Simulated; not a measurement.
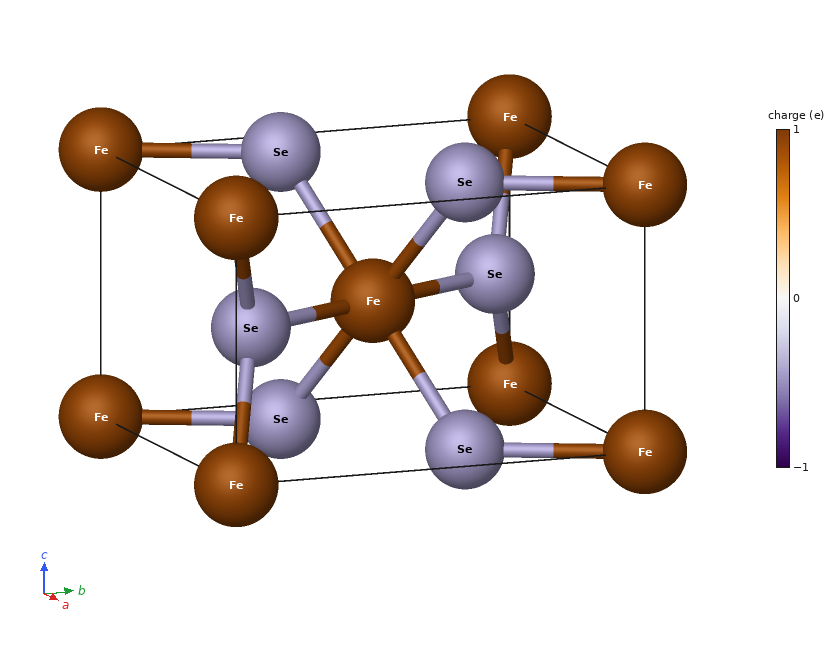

Structure drawing (ball-and-stick), viewed slightly off an axis. The frame is the simulation cell; atoms at its boundary are shown with their periodic copies. The atoms of this FeSe2 cell are coloured by their Bader charge.

Calculation details: unnamed code, DFT, PAW plane waves, r2SCAN+U; an energy cutoff of 500 eV, the zone sampled with 4×4×6 points, Fermi-Dirac smearing of 0.1 eV, U_eff = 2.63 eV on Fe d, collinear spins. The state is antiferromagnetic. The pressure of the cell is 17 GPa.

Which atoms are positive and which negative?

Answer. Most positive: Fe; most negative: Se. Charges: about Fe +0.9 e; Se -0.5 e.

The structure is a measured structure from the Crystallography Open Database, scaled to 104.8 % of the listed volume; no relaxation was done. It went into a calculation with the program.

At this level of theory the cell isn't at rest (compressed, at 17 GPa and force components up to 1.5 eV/Å), so its distances can differ from those at equilibrium, the more so the softer the solid, and its magnetic state may change on relaxation.

The run behind this (6 atoms in its input) took 2.9 min on one thread (processor not recorded). The program was a development build.
